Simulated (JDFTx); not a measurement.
# Geometry relaxation of LaBi (part 2 of 2)

LaBi (Fm-3m, 2 atoms in the cell); Kohn-Sham DFT of a periodic cell, TPSS, SG15-PBE-1.2, no spin polarisation (JDFTx 1.7.0 (patched build)); cutoff 1088.45 eV, 2×2×2 k-mesh, fermi-dirac of 0.05 eV. The structure derives from an entry of the Crystallography Open Database. The settings are looser than a standard set-up, so the numbers are not reference values.

Geometry of the input (Å; fractional positions):
```
0.0000  3.2825  3.2825
3.2825  0.0000  3.2825
3.2825  3.2825  0.0000
Bi 0.5000  0.5000  0.5000
La 0.0000  0.0000  0.0000
```

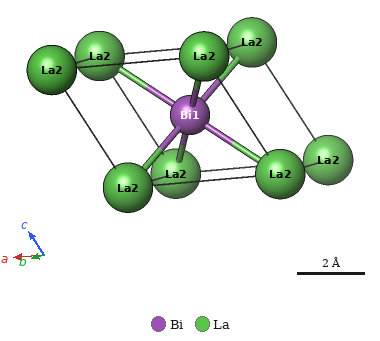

**Figure 1.** The geometry at step 3 of the log (ball-and-stick view of the cell of the calculation, seen at an oblique angle; atoms are numbered from 1 in the order of the input).

### What the program printed, continued
```
-------- Electronic minimization -----------
Will mix electronic and kinetic density at each iteration.
	FillingsUpdate:  mu: +0.387864061  nElectrons: 26.000000
	FillingsUpdate:  mu: +0.371650718  nElectrons: 26.000000
SCF: Cycle:  0   F: -99.845586367929315   dF: -7.258e-03   |Residual|: 3.246e-01   |deigs|: 7.483e-04
	FillingsUpdate:  mu: +0.373859783  nElectrons: 26.000000
SCF: Cycle:  1   F: -99.849531344337905   dF: -3.945e-03   |Residual|: 1.433e-01   |deigs|: 1.282e-02
	FillingsUpdate:  mu: +0.375592171  nElectrons: 26.000000
[... 22 further cycles ...]
SCF: Cycle: 24   F: -99.850336651913977   dF: -2.171e-10   |Residual|: 8.453e-04   |deigs|: 1.324e-05
	FillingsUpdate:  mu: +0.375588835  nElectrons: 26.000000
SCF: Cycle: 25   F: -99.850336652584943   dF: -6.710e-10   |Residual|: 8.640e-04   |deigs|: 1.605e-05
SCF: Converged (|Delta E|<1.000000e-09 for 2 iters).

Setting wave functions to eigenvectors of Hamiltonian
# Lattice vectors:
R =
[            0       6.2659       6.2659  ]
[       6.2659            0       6.2659  ]
[       6.2659       6.2659            0  ]
unit cell volume = 492.018

# Strain tensor in Cartesian coordinates:
[    0.0101364            0            0  ]
[            0    0.0101364            0  ]
[            0            0    0.0101364  ]

# Stress tensor in Cartesian coordinates [Eh/a0^3]:
[ -2.45563e-06            0            0  ]
[            0 -2.45563e-06            0  ]
[            0            0 -2.45563e-06  ]

# Ionic positions in lattice coordinates:
ion Bi   0.500000000000000   0.500000000000000   0.500000000000000 1
ion La   0.000000000000000   0.000000000000000  -0.000000000000000 1

# Forces in Cartesian coordinates:
force Bi   0.000000000000000  -0.000000000000000   0.000000000000000 1
force La  -0.000000000000000  -0.000000000000000   0.000000000000000 1

# Energy components:
   Eewald =      -77.6414160815893410
       EH =       20.5940167389848980
     Eloc =      -49.9672540093721906
      Enl =      -20.7808055511715111
      Exc =      -12.0892595408387020
       KE =       40.0345895817823205
-------------------------------------
     Etot =      -99.8501288622045422
       TS =        0.0002077903804036
-------------------------------------
        F =      -99.8503366525849430

LatticeMinimize: Iter:   2  F: -99.850336652584943  |grad|_K:  2.678e-04  alpha:  1.000e+00  linmin: -1.000e+00

-------- Electronic minimization -----------
Will mix electronic and kinetic density at each iteration.
	FillingsUpdate:  mu: +0.375588835  nElectrons: 26.000000
	FillingsUpdate:  mu: +0.374769226  nElectrons: 26.000000
SCF: Cycle:  0   F: -99.850326974713539   dF: -2.083e-05   |Residual|: 1.652e-02   |deigs|: 1.647e-05
	FillingsUpdate:  mu: +0.374879098  nElectrons: 26.000000
SCF: Cycle:  1   F: -99.850335387102078   dF: -8.412e-06   |Residual|: 7.593e-03   |deigs|: 6.203e-04
	FillingsUpdate:  mu: +0.374973413  nElectrons: 26.000000
[... 9 further cycles ...]
SCF: Cycle: 11   F: -99.850337736383324   dF: -9.107e-10   |Residual|: 6.898e-05   |deigs|: 1.412e-05
	FillingsUpdate:  mu: +0.374972514  nElectrons: 26.000000
SCF: Cycle: 12   F: -99.850337737246022   dF: -8.627e-10   |Residual|: 2.981e-05   |deigs|: 1.524e-05
SCF: Converged (|Delta E|<1.000000e-09 for 2 iters).

Setting wave functions to eigenvectors of Hamiltonian
# Lattice vectors:
R =
[            0      6.26866      6.26866  ]
[      6.26866            0      6.26866  ]
[      6.26866      6.26866            0  ]
unit cell volume = 492.668

# Strain tensor in Cartesian coordinates:
[     0.010581            0            0  ]
[            0     0.010581            0  ]
[            0            0     0.010581  ]

# Stress tensor in Cartesian coordinates [Eh/a0^3]:
[ -4.34892e-07            0            0  ]
[            0 -4.34892e-07            0  ]
[            0            0 -4.34892e-07  ]

# Ionic positions in lattice coordinates:
ion Bi   0.500000000000000   0.500000000000000   0.500000000000000 1
ion La   0.000000000000000   0.000000000000000  -0.000000000000000 1

# Forces in Cartesian coordinates:
force Bi  -0.000000000000000  -0.000000000000000   0.000000000000000 1
force La  -0.000000000000000  -0.000000000000000   0.000000000000000 1

# Energy components:
   Eewald =      -77.6072576442780218
       EH =       20.6110408109360392
     Eloc =      -50.0177977871316202
      Enl =      -20.7807620758602454
      Exc =      -12.0884795149148321
       KE =       40.0331309284061945
-------------------------------------
     Etot =      -99.8501252828424981
       TS =        0.0002124544035303
-------------------------------------
        F =      -99.8503377372460221

LatticeMinimize: Iter:   3  F: -99.850337737246022  |grad|_K:  4.748e-05  alpha:  1.000e+00  linmin: -1.000e+00

-------- Electronic minimization -----------
Will mix electronic and kinetic density at each iteration.
	FillingsUpdate:  mu: +0.374972514  nElectrons: 26.000000
	FillingsUpdate:  mu: +0.374806968  nElectrons: 26.000000
SCF: Cycle:  0   F: -99.850337276054134   dF: -8.114e-07   |Residual|: 3.336e-03   |deigs|: 8.095e-06
	FillingsUpdate:  mu: +0.374828860  nElectrons: 26.000000
SCF: Cycle:  1   F: -99.850337651413966   dF: -3.754e-07   |Residual|: 1.651e-03   |deigs|: 1.250e-04
	FillingsUpdate:  mu: +0.374849291  nElectrons: 26.000000
[... 6 further cycles ...]
SCF: Cycle:  8   F: -99.850337769989650   dF: -8.119e-10   |Residual|: 1.881e-05   |deigs|: 2.015e-05
	FillingsUpdate:  mu: +0.374847837  nElectrons: 26.000000
SCF: Cycle:  9   F: -99.850337770129286   dF: -1.396e-10   |Residual|: 2.548e-05   |deigs|: 9.384e-06
SCF: Converged (|Delta E|<1.000000e-09 for 2 iters).

Setting wave functions to eigenvectors of Hamiltonian
# Lattice vectors:
R =
[            0      6.26922      6.26922  ]
[      6.26922            0      6.26922  ]
[      6.26922      6.26922            0  ]
unit cell volume = 492.801

# Strain tensor in Cartesian coordinates:
[    0.0106719            0            0  ]
[            0    0.0106719            0  ]
[            0            0    0.0106719  ]

# Stress tensor in Cartesian coordinates [Eh/a0^3]:
[ -5.39468e-08            0            0  ]
[            0 -5.39468e-08            0  ]
[            0            0 -5.39468e-08  ]

# Ionic positions in lattice coordinates:
ion Bi   0.500000000000000   0.500000000000000   0.500000000000000 1
ion La   0.000000000000000   0.000000000000000  -0.000000000000000 1

# Forces in Cartesian coordinates:
force Bi   0.000000000000000   0.000000000000000   0.000000000000000 1
force La   0.000000000000000  -0.000000000000000  -0.000000000000000 1

# Energy components:
   Eewald =      -77.6002770532195854
       EH =       20.6145001862946806
     Eloc =      -50.0279994973971327
      Enl =      -20.7807008917949787
      Exc =      -12.0883074700273472
       KE =       40.0326604416047331
-------------------------------------
     Etot =      -99.8501242845396320
       TS =        0.0002134855896528
-------------------------------------
        F =      -99.8503377701292862

LatticeMinimize: Iter:   4  F: -99.850337770129286  |grad|_K:  5.892e-06  alpha:  1.000e+00  linmin: -1.000e+00

-------- Electronic minimization -----------
Will mix electronic and kinetic density at each iteration.
	FillingsUpdate:  mu: +0.374847837  nElectrons: 26.000000
	FillingsUpdate:  mu: +0.374825531  nElectrons: 26.000000
SCF: Cycle:  0   F: -99.850337763628630   dF: -1.745e-08   |Residual|: 4.400e-04   |deigs|: 9.930e-06
	FillingsUpdate:  mu: +0.374827659  nElectrons: 26.000000
SCF: Cycle:  1   F: -99.850337766559718   dF: -2.931e-09   |Residual|: 2.318e-04   |deigs|: 1.587e-05
	FillingsUpdate:  mu: +0.374831434  nElectrons: 26.000000
SCF: Cycle:  2   F: -99.850337769314294   dF: -2.755e-09   |Residual|: 7.573e-05   |deigs|: 2.172e-05
	FillingsUpdate:  mu: +0.374830484  nElectrons: 26.000000
SCF: Cycle:  3   F: -99.850337769732846   dF: -4.186e-10   |Residual|: 2.166e-05   |deigs|: 1.305e-05
	FillingsUpdate:  mu: +0.374830855  nElectrons: 26.000000
SCF: Cycle:  4   F: -99.850337769846746   dF: -1.139e-10   |Residual|: 3.146e-05   |deigs|: 1.823e-05
SCF: Converged (|Delta E|<1.000000e-09 for 2 iters).

Setting wave functions to eigenvectors of Hamiltonian
LatticeMinimize: 	Wolfe criterion not satisfied: alpha: 1  (E-E0)/|gdotd0|: 0.298747  gdotd/gdotd0: -2.71887 (taking cubic step)

-------- Electronic minimization -----------
Will mix electronic and kinetic density at each iteration.
	FillingsUpdate:  mu: +0.374830855  nElectrons: 26.000000
	FillingsUpdate:  mu: +0.374842243  nElectrons: 26.000000
SCF: Cycle:  0   F: -99.850337767846526   dF: -3.896e-09   |Residual|: 2.284e-04   |deigs|: 9.895e-06
	FillingsUpdate:  mu: +0.374841878  nElectrons: 26.000000
SCF: Cycle:  1   F: -99.850337769030460   dF: -1.184e-09   |Residual|: 1.290e-04   |deigs|: 1.158e-05
	FillingsUpdate:  mu: +0.374839148  nElectrons: 26.000000
SCF: Cycle:  2   F: -99.850337770314653   dF: -1.284e-09   |Residual|: 3.309e-05   |deigs|: 1.732e-05
	FillingsUpdate:  mu: +0.374839552  nElectrons: 26.000000
SCF: Cycle:  3   F: -99.850337770420722   dF: -1.061e-10   |Residual|: 1.177e-05   |deigs|: 1.132e-05
	FillingsUpdate:  mu: +0.374839349  nElectrons: 26.000000
SCF: Cycle:  4   F: -99.850337770464051   dF: -4.333e-11   |Residual|: 1.676e-05   |deigs|: 2.519e-05
SCF: Converged (|Delta E|<1.000000e-09 for 2 iters).

Setting wave functions to eigenvectors of Hamiltonian
# Lattice vectors:
R =
[            0      6.26926      6.26926  ]
[      6.26926            0      6.26926  ]
[      6.26926      6.26926            0  ]
unit cell volume = 492.809

# Strain tensor in Cartesian coordinates:
[    0.0106778            0            0  ]
[            0    0.0106778            0  ]
[            0            0    0.0106778  ]

# Stress tensor in Cartesian coordinates [Eh/a0^3]:
[ -1.38282e-08            0            0  ]
[            0 -1.38282e-08            0  ]
[            0            0 -1.38282e-08  ]

# Ionic positions in lattice coordinates:
ion Bi   0.500000000000000   0.500000000000000   0.500000000000000 1
ion La   0.000000000000000   0.000000000000000  -0.000000000000000 1

# Forces in Cartesian coordinates:
force Bi  -0.000000000000000  -0.000000000000000  -0.000000000000000 1
force La  -0.000000000000000  -0.000000000000000   0.000000000000000 1

# Energy components:
   Eewald =      -77.5998215362030805
       EH =       20.6147172597944461
     Eloc =      -50.0286429475412788
      Enl =      -20.7806413273005717
      Exc =      -12.0882942188006890
       KE =       40.0325585225711649
-------------------------------------
     Etot =      -99.8501242474799966
       TS =        0.0002135229840520
-------------------------------------
        F =      -99.8503377704640513

LatticeMinimize: Iter:   5  F: -99.850337770464051  |grad|_K:  1.510e-06  alpha:  4.950e-01  linmin: -1.000e+00
LatticeMinimize: Converged (|Delta F|<1.000000e-06 for 2 iters).

Dumping 'run.eigStats' ...
	eMin: -0.846413 at state 0 ( [ +0.000000 +0.000000 +0.000000 ] spin 0 )
	HOMO: +0.367025 at state 2 ( [ +0.000000 +0.500000 +0.500000 ] spin 0 )
	mu  : +0.374839
	LUMO: +0.382582 at state 0 ( [ +0.000000 +0.000000 +0.000000 ] spin 0 )
	eMax: +0.500788 at state 1 ( [ +0.000000 +0.000000 +0.500000 ] spin 0 )
	HOMO-LUMO gap: +0.015556
	Optical gap  : +0.094829 at state 2 ( [ +0.000000 +0.500000 +0.500000 ] spin 0 )
Done!
```

### Trajectory as extended XYZ (Å, eV, eV/Å), 6 frames, from step=0 to step=5
```
2
Lattice="0.0000 3.2825 3.2825 3.2825 0.0000 3.2825 3.2825 3.2825 0.0000" Properties=species:S:1:pos:R:3:forces:R:3 step=0 energy=-2717.05405
Bi    3.2825    3.2825    3.2825    0.0000   0.0000   0.0000
La    0.0000    0.0000    0.0000    0.0000   0.0000   0.0000
2
Lattice="0.0000 3.2871 3.2871 3.2871 0.0000 3.2871 3.2871 3.2871 0.0000" Properties=species:S:1:pos:R:3:forces:R:3 step=1 energy=-2717.05703
Bi    3.2871    3.2871    3.2871    0.0000   0.0000   0.0000
La    0.0000    0.0000    0.0000    0.0000   0.0000   0.0000
2
Lattice="0.0000 3.3158 3.3158 3.3158 0.0000 3.3158 3.3158 3.3158 0.0000" Properties=species:S:1:pos:R:3:forces:R:3 step=2 energy=-2717.06608
Bi    3.3158    3.3158    3.3158    0.0000   0.0000   0.0000
La    0.0000    0.0000    0.0000    0.0000   0.0000   0.0000
2
Lattice="0.0000 3.3172 3.3172 3.3172 0.0000 3.3172 3.3172 3.3172 0.0000" Properties=species:S:1:pos:R:3:forces:R:3 step=3 energy=-2717.06611
Bi    3.3172    3.3172    3.3172    0.0000   0.0000   0.0000
La    0.0000    0.0000    0.0000    0.0000   0.0000   0.0000
2
Lattice="0.0000 3.3175 3.3175 3.3175 0.0000 3.3175 3.3175 3.3175 0.0000" Properties=species:S:1:pos:R:3:forces:R:3 step=4 energy=-2717.06611
Bi    3.3175    3.3175    3.3175    0.0000   0.0000   0.0000
La    0.0000    0.0000    0.0000    0.0000   0.0000   0.0000
2
Lattice="0.0000 3.3175 3.3175 3.3175 0.0000 3.3175 3.3175 3.3175 0.0000" Properties=species:S:1:pos:R:3:forces:R:3 step=5 energy=-2717.06611
Bi    3.3175    3.3175    3.3175    0.0000   0.0000   0.0000
La    0.0000    0.0000    0.0000    0.0000   0.0000   0.0000
```

### Key numbers

```tsv
quantity	value
outcome	converged
space group (tolerance 0.01 Å)	Fm-3m (225)
electrons treated	26
free energy	−2717.0661 eV
Fermi energy	10.200 eV
gap on the k-point mesh	none (metallic)
pressure	0.00 GPa
final volume	73.03 Å³
largest force (length of the vector) at the end	under 0.001 eV/Å
final cell	a = 4.692 Å, b = 4.692 Å, c = 4.692 Å, α = 60.00°, β = 60.00°, γ = 60.00°
hardware	1 thread of Intel Xeon @ 2.50GHz (Skylake/Cascade Lake), 64 GiB of memory available, shared host
```

### Notes

Settings noted for this run: functional set to TPSS. The settings depart from the standard set-up of this series, which can bear on the numbers. Points of doubt noted for this run: coarse mesh; metagga forces on grid. Spin–orbit coupling is left out, which matters for Bi.
